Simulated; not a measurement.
Co₃W

Input file:

```
crystal:
  lattice:
    - [3.5668730067, 0.0, 0.0]
    - [0.0, 3.5668730067, 0.0]
    - [0.0, 0.0, 3.5668730067]
  atoms:
    - { symbol: Co, position: [0.5, 0.5, 0.0], spin: -0.53 }
    - { symbol: Co, position: [0.5, 0.0, 0.5], spin: -0.53 }
    - { symbol: Co, position: [0.0, 0.5, 0.5], spin: -0.53 }
    - { symbol: W, position: [0.0, 0.0, 0.0], spin: 0.2 }
basis:
  ecutwfc: 420
kpoints:
  mp_grid: { grid: [12, 12, 12] }
hamiltonian:
  xc: lda
scf:
  occupations: { method: gaussian, width: 0.1 }
output:
  forces: true
  stress: true
  eigenvalues: true
  populations: true
  write_density: true
  write_potential: true
  elf: true
  volumetric_format: npy
magnetization:
  spin_polarized: true
relax:
  adjacent_minimum: "off"
  f_tol: 0.01
  max_steps: 60
  cell: { stress_tol: 0.05 }
```

Launched as:

```sh
dft run input.yaml --threads 1 --pin off --max-ram 2560MiB --backend cpu --events-out ev --progress --plain --runs-dir out
```

Below, planes, directions and counts refer to the conventional cell (a = 3.52 Å, b = 3.52 Å, c = 3.52 Å, α = 90.00°, β = 90.00°, γ = 90.00°).

The fields are those of the run's last geometry, not of the input's.

Space group Pm-3m; a cell that goes back to a database of computed crystals (as listed there, or changed since), not necessarily the ambient phase; the program warned that a starting moment wasn't kept; spin-polarised, but the moments vanished.

These are results of an electronic-structure code, DFT LDA, scalar-relativistic, plane waves, PAW, not measurements.

Predict the valence pseudo-density and electron localisation function between the atoms.

Co–W (2.49 Å): the density is about 0.46 e/Å³ at the midpoint; the ELF is about 0.30 at the midpoint; no localised pair shows between them.

Does the calculation give a band gap?

It is gapless in this calculation (a metal or semimetal).

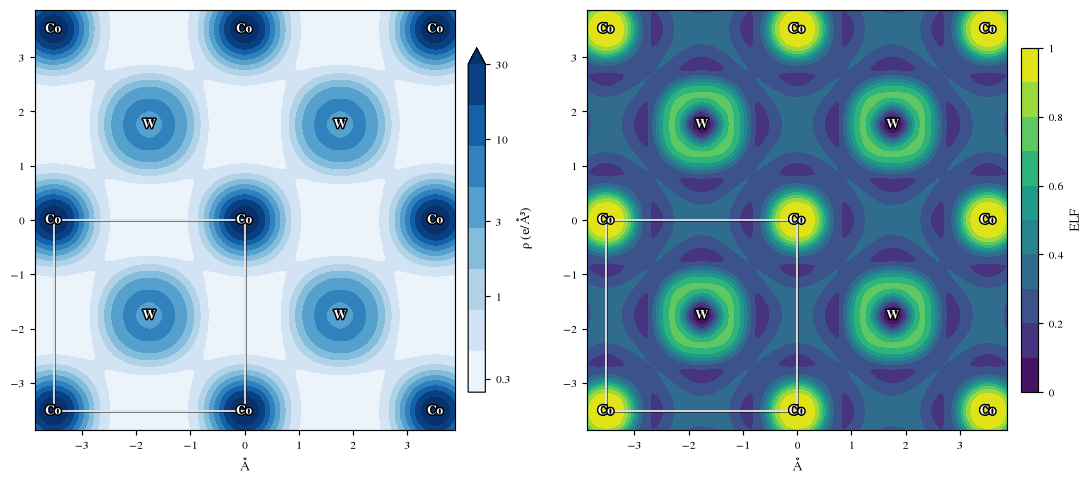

Computed valence pseudo-density and electron localisation function on the (001) plane of the conventional cell, in this order. 

The density is the valence pseudo-density of a PAW calculation; it isn't the true density close to the nuclei.

Run time: the LDA cell relaxation behind this (4 atoms in its input) took 2.4 min of wall time on one thread of Intel Xeon Platinum 8488C (Sapphire Rapids), with a peak memory of 0.56 GiB. The host was shared with other jobs. The program was a development build.
